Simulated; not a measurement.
System CaPd2 (space group Fd-3m, No. 227); source of the atomic positions: coordinates from a relaxation with DFT PBE+D3(BJ), scalar-relativistic, plane waves, PAW.

```
CELL_PARAMETERS angstrom
7.62334 0.00000 0.00000
0.00000 7.62334 0.00000
0.00000 0.00000 7.62334
ATOMIC_POSITIONS crystal
Ca 0.25000 0.25000 0.25000
Ca 0.50000 0.00000 0.50000
Pd 0.37500 0.62500 0.37500
Pd 0.37500 0.87500 0.12500
Pd 0.12500 0.87500 0.37500
Pd 0.12500 0.62500 0.12500
Ca 0.25000 0.75000 0.75000
Ca 0.50000 0.50000 0.00000
Pd 0.37500 0.12500 0.87500
Pd 0.37500 0.37500 0.62500
Pd 0.12500 0.37500 0.87500
Pd 0.12500 0.12500 0.62500
Ca 0.75000 0.25000 0.75000
Ca 0.00000 0.00000 0.00000
Pd 0.87500 0.62500 0.87500
Pd 0.87500 0.87500 0.62500
Pd 0.62500 0.87500 0.87500
Pd 0.62500 0.62500 0.62500
Ca 0.75000 0.75000 0.25000
Ca 0.00000 0.50000 0.50000
Pd 0.87500 0.12500 0.37500
Pd 0.87500 0.37500 0.12500
Pd 0.62500 0.37500 0.37500
Pd 0.62500 0.12500 0.12500
```

Bonds are taken as Pd–Pd below 3 Å; Ca is left out of the net, as the electropositive filling of the structure. The graph is simplified in the usual way: terminal and isolated atoms are pruned, two-connected atoms become edges.

Derive the underlying net.

The result is a uninodal 6-connected, three-periodic net: Pd is a 6-connected node. It is the crs net, known from the B net of the cubic Laves phase and of pyrochlore. It is a single net, without interpenetration.

```tsv
node	links	point symbol	coordination sequence
Pd	6	3⁶·6⁶·7³	6 18 48 78 126
```

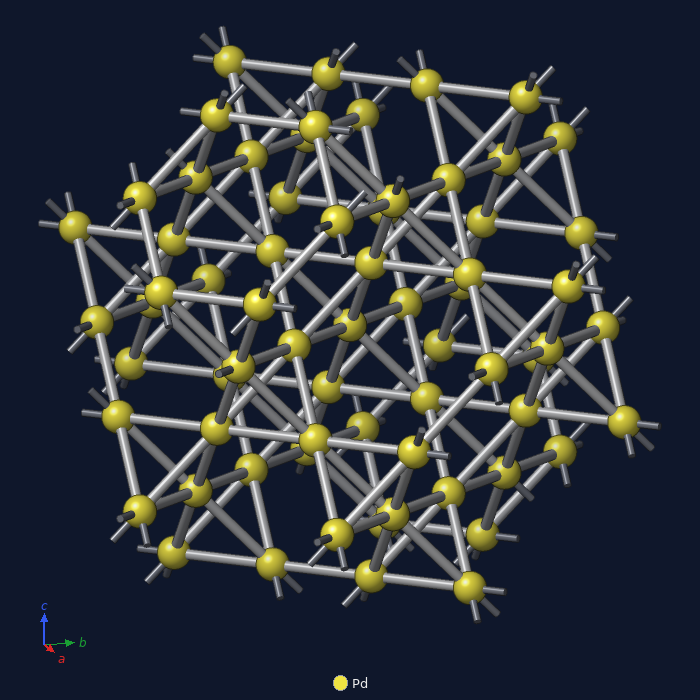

Nodes are coloured by topological kind. Short stubs are edges that leave the cut-out.

Timing: the PBE+D3(BJ) cell relaxation behind this (6 atoms in its input) needed 19 s on one thread of AMD EPYC 9R45 (Zen 5), with a peak memory of 0.51 GiB. Command: `dft run input.yaml --threads 1 --pin off --max-ram 2048MiB --backend cpu --events-out ev --progress --plain --runs-dir out`. The host was shared with other jobs. The program was a development build.
